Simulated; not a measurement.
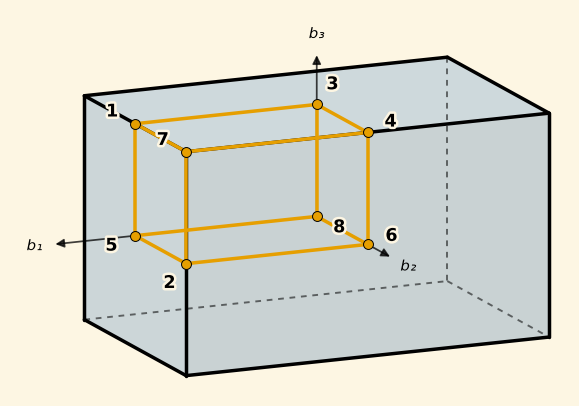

For Sc3In, coordinates from a relaxation with DFT PBEsol, scalar-relativistic, plane waves, PAW: the first Brillouin zone of a primitive orthorhombic lattice (oP; extended symbol oP1) is drawn with its special points numbered. Symmetry computed with spglib at a tolerance of 0.002 Å; standard conventional cell.

a = 3.231 Å, b = 5.065 Å, c = 5.553 Å, α = 90.00°, β = 90.00°, γ = 90.00°.

Labels and path follow the convention of Hinuma et al. (2017), as computed by seekpath; the arrows show the directions of the reciprocal primitive vectors b₁, b₂, b₃, in which coordinates are given.

Q: Which special point is each number?

A:
```json
{"no.": "1", "label": "U", "coordinates": "(1/2, 0, 1/2)"}
{"no.": "2", "label": "S", "coordinates": "(1/2, 1/2, 0)"}
{"no.": "3", "label": "Z", "coordinates": "(0, 0, 1/2)"}
{"no.": "4", "label": "T", "coordinates": "(0, 1/2, 1/2)"}
{"no.": "5", "label": "X", "coordinates": "(1/2, 0, 0)"}
{"no.": "6", "label": "Y", "coordinates": "(0, 1/2, 0)"}
{"no.": "7", "label": "R", "coordinates": "(1/2, 1/2, 1/2)"}
{"no.": "8", "label": "Γ", "coordinates": "(0, 0, 0)"}
```

Run time: the PBEsol cell relaxation behind this (4 atoms in its input) took 3.2 min of wall time on one thread of AMD EPYC 7R43 (Zen 3), with a peak memory of 0.7 GiB. Launch command: `dft run input.yaml --threads 1 --pin off --max-ram 2560MiB --backend cpu --events-out ev --progress --plain --runs-dir out`. The host was shared, and the program was a development build.
